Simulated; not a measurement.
A periodic structure is given below.

```
V N
1.0
     4.10029    0.00000    0.00000
     0.00000    4.10029    0.00000
     0.00000    0.00000    4.10029
V N
4 4
Direct
  0.00000 0.00000 0.00000
  0.00000 0.50000 0.50000
  0.50000 0.00000 0.50000
  0.50000 0.50000 0.00000
  0.50000 0.00000 0.00000
  0.50000 0.50000 0.50000
  0.00000 0.00000 0.50000
  0.00000 0.50000 0.00000
```

**Interpret the file: composition, symmetry and coordination.**

The structure is one of VN. It is face-centred cubic, space group Fm-3m (No. 225). The prototype is rock salt (NaCl type). The cell has 8 atoms, namely 4 V, 4 N. Around each V lie six N in an octahedral arrangement at 2.05 Å. N is coordinated by six V in an octahedral arrangement at 2.05 Å. Not all metal-metal contacts are counted. The bonds build a three-dimensional framework.

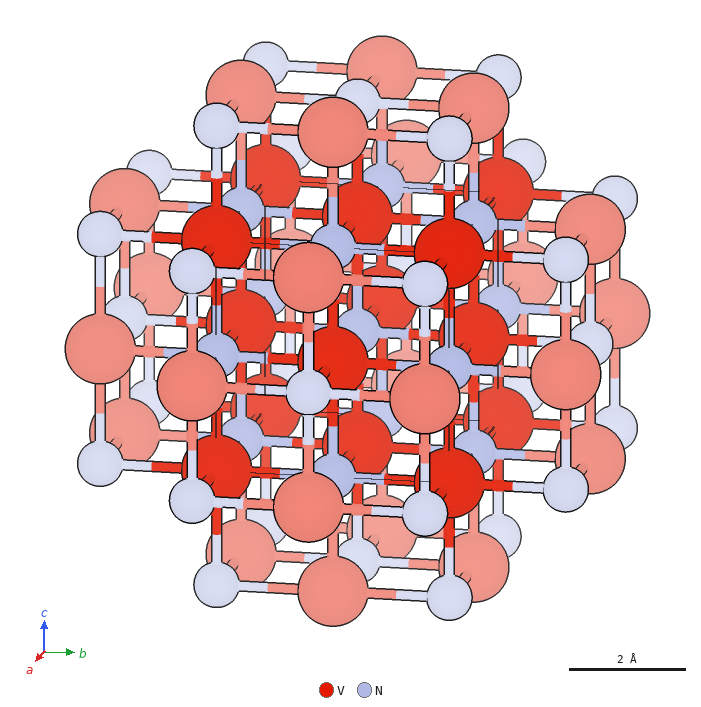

The image is a ball-and-stick drawing of a crystal, viewed slightly off an axis. The frame is the conventional unit cell; atoms at its boundary are shown with their periodic copies. Every bond is drawn to its end, so some atoms lie outside the box, in fainter colours. Colours: vanadium red, nitrogen light blue.

Origin of the cell: a structure as deposited in the Crystallography Open Database. The cell was then strained or its atoms displaced on purpose. The program was used for an electronic-structure calculation on it.

The run behind this (2 atoms in its input) took 43 s (wall time) on one thread of Arm Neoverse V1, with a peak memory of 0.52 GiB. The command was `dft run input.yaml --threads 1 --pin off --max-ram 3072MiB --backend cpu --events-out ev --progress --plain --runs-dir out`. The host was shared, so the time is rough. The program was a development build.
